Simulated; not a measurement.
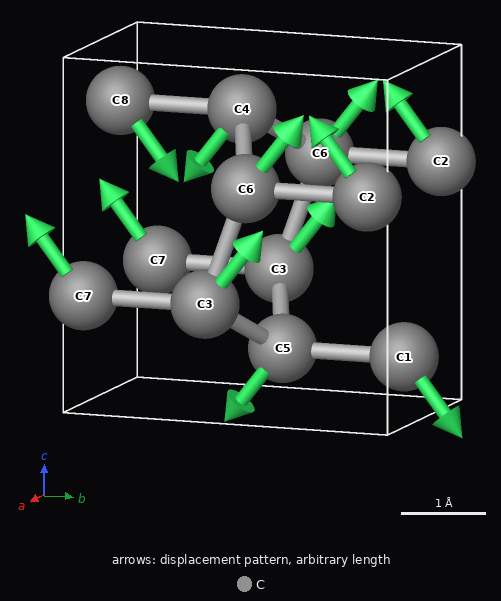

One vibrational mode of a crystal of C at the zone centre of a doubled cell. Displacements are drawn as green arrows; their common scale and sign are arbitrary. A ball-and-stick model of the cell of the calculation, seen from a free direction.

Theory: DFT PBE, scalar-relativistic, plane waves, PAW.

Input
```yaml
crystal:
  lattice:
    - [-2.5115635519, 0.0, 0.0]
    - [0.0, 0.0, -4.1803567994]
    - [0.0, -4.3501556784, 0.0]
  atoms:
    - { symbol: C, position: [0.5, 0.9372681975, 0.1666666667] }
    - { symbol: C, position: [1.0, 0.9372681975, 0.6666666667] }
    - { symbol: C, position: [1.0, 0.4372681975, 0.3333333333] }
    - { symbol: C, position: [0.5, 0.4372681975, 0.8333333333] }
    - { symbol: C, position: [0.5, 0.5627318025, 0.1666666667] }
    - { symbol: C, position: [1.0, 0.5627318025, 0.6666666667] }
    - { symbol: C, position: [1.0, 0.0627318025, 0.3333333333] }
    - { symbol: C, position: [0.5, 0.0627318025, 0.8333333333] }
basis:
  ecutwfc: 420
kpoints:
  mp_grid: { grid: [10, 6, 6] }
hamiltonian:
  xc: pbe
scf:
  occupations: { method: gaussian, width: 0.05 }
output:
  eigenvalues: true
phonons:
  method: fd
  supercell: [1, 1, 1]
  amplitude: 0.02
  eigenvectors: true
  dielectric: false
```

Run as
```bash
dft run input.yaml --threads 2 --pin off --max-ram 5120MiB --backend cpu --events-out ev --progress --plain --runs-dir out
```

Frequencies are those without the non-analytic (LO–TO) term.

**Give the character and frequency of this mode.**

This is a non-degenerate mode at 993 cm⁻¹, level 7 of 17, counted from below (the three translations aside). Atoms of one kind move against one another, with no net shift of their sublattice. It changes sign from one half of the doubled cell to the other: it belongs to the zone boundary, q = (0, 1/2, 0) in the reciprocal vectors of the undoubled cell.

Timing: the PBE phonon run behind this took 41 s on 2 threads of Arm Neoverse V1, with a peak memory of 0.5 GiB. The host was shared, and the program was a development build.
